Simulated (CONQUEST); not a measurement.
## A series of single points on ZnCdS2

System: ZnCdS2 (P3m1, 8 atoms in the cell).
Method: Kohn-Sham DFT of a periodic cell, PBEsol, PseudoDojo NC PBEsol, no spin polarisation (CONQUEST 1.3).

The 7 runs differ only in the geometry, by an even scaling of the cell at fixed fractional positions. The structure derives from a Materials Project entry.

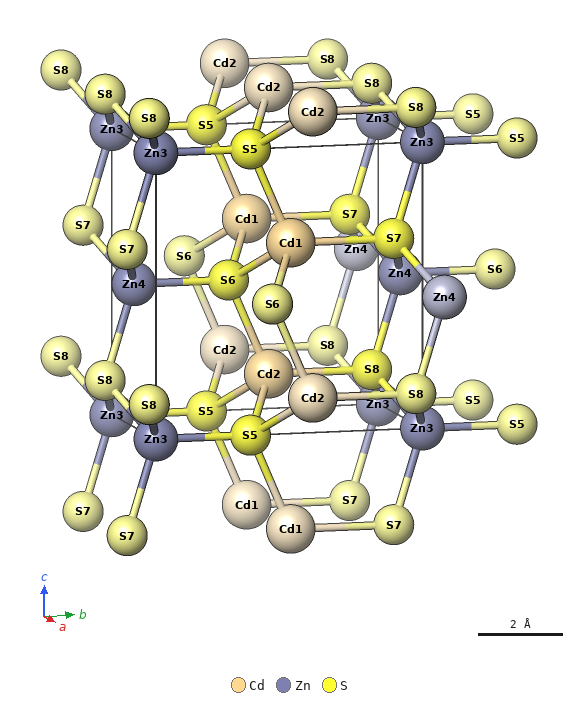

Figure 1. The structure of run 4 (ball-and-stick view of the cell of the calculation, seen slightly off an axis; neighbours outside the cell are drawn fainter; atoms are numbered from 1 in the order of the input).

### Input of run 4
```
IO.Title ZnCdS2
IO.Coordinates coords.dat
IO.FractionalAtomicCoords T
IO.Iprint 2
IO.Iprint_init 1
General.NumberOfSpecies 3
General.PseudopotentialType hamann
AtomMove.TypeOfRun static
AtomMove.FullStress T
Grid.PointsAlongX 40
Grid.PointsAlongY 64
Grid.PointsAlongZ 72
DM.SolutionMethod diagon
Diag.MPMesh T
Diag.GammaCentred T
Diag.MPMeshX 7
Diag.MPMeshY 4
Diag.MPMeshZ 4
Diag.kT 0.00183747
minE.SCTolerance 1e-6
SC.MaxIters 100
IO.AtomChargeOutput T
%block ChemicalSpeciesLabel
1 112.410 Cd
2 65.390 Zn
3 32.070 S
%endblock
```

Command:
```bash
OMP_NUM_THREADS=1 Conquest
```

Lattice vectors (Å) and fractional positions of run 4:
```
   4.010802    0.000000    0.000000
   0.000000    6.630601    0.000000
   0.000000    0.000000    6.946912
Cd  0.000000  0.505625  0.666667
Cd  0.500000  0.505625  0.166667
Zn  0.000000  0.999764  0.000000
Zn  0.500000  0.999764  0.500000
S   0.000000  0.354598  0.000000
S   0.500000  0.354598  0.500000
S   0.000000  0.892013  0.666667
S   0.500000  0.892013  0.166667
```

Run 3 has the same physical settings and fractional positions; its lattice vectors (Å) are:
```
   3.983883    0.000000    0.000000
   0.000000    6.586099    0.000000
   0.000000    0.000000    6.900287
```

### Results, with one run withheld

```tsv
run	volume per atom (Å³)	free energy per atom, from the lowest run given (meV)	pressure (GPa)	gap on the mesh (eV)
1	21.708	3.91	2.11	1.55
2	22.170	0.00	0.65	1.48
3	22.631	?	?	?
4	23.093	3.96	−1.94	1.33
5	23.555	11.13	−3.03	1.26
6	24.017	21.31	−4.01	1.19
7	24.479	34.11	−4.84	1.13
```

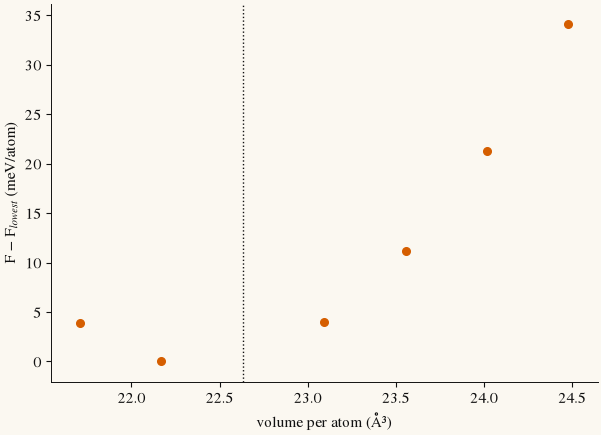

Figure 2. Free energy per atom of the runs given; the dotted line marks run 3.

Estimate the energy of run 3 from the others.

A cubic polynomial in V^(−2/3) (the Birch–Murnaghan form), fitted to the 6 runs given, misses them by at most 0.03 meV per atom. With x = V^(−2/3) − 0.12316 Å⁻², it reads F = 4.5149 − 3578.1 x + 6.4701e+05 x² + 2.83e+05 x³ (meV per atom). At run 3 it gives 0.14 meV per atom, and the run itself gives 0.12. The slope of the fit gives a pressure −dF/dV of −0.71 GPa there, and the run prints −0.69 GPa. The fit has its minimum at 22.380 Å³ per atom, where V d²F/dV² gives 65.5 GPa. Cell shape and fractional positions are held, so this is the stiffness under even scaling; the relaxed bulk modulus wasn't computed. The gap on the mesh goes, without turning, from 1.55 eV in run 1 to 1.13 eV in run 7; run 3 has 1.40 eV. These are gaps of this functional on this mesh, which can miss the band edges; they aren't the measured gap.

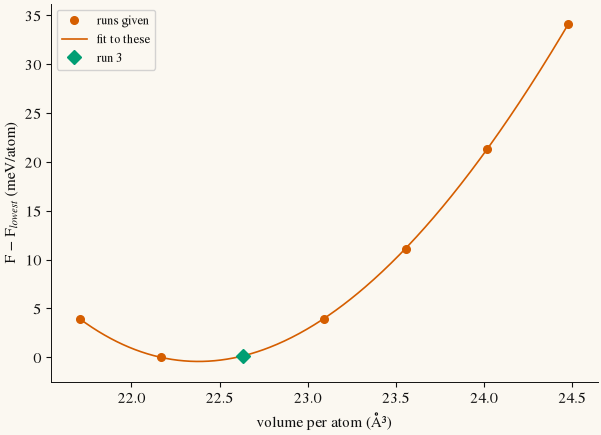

Figure 3. The fit and the withheld run.

### Some lines of the output (run 3)
```
[...]
      Using Fermi-Dirac smearing
          DFT Total Energy                 :      -812.341437571470124 Ha
          DFT Total Energy                 :      -812.432413244650888 Ha
          DFT Total Energy                 :      -812.438177992577266 Ha
          DFT Total Energy                 :      -812.436748698689371 Ha
          DFT Total Energy                 :      -812.438589659154786 Ha
          DFT Total Energy                 :      -812.438596595719787 Ha
          DFT Total Energy                 :      -812.438596827967444 Ha
      |* DFT total energy        =      -812.438596827967444 Ha
    force: Average pressure:     -0.69084488 GPa
```

Notes: With a small basis of atomic orbitals these values can differ much from converged plane-wave results.

Cost: 7 timed runs behind this (PBEsol equation of state) took 75 to 83 s of wall time each (median 78 s), on one thread of Intel Xeon 6975P-C (Granite Rapids). The hosts were shared with other jobs.
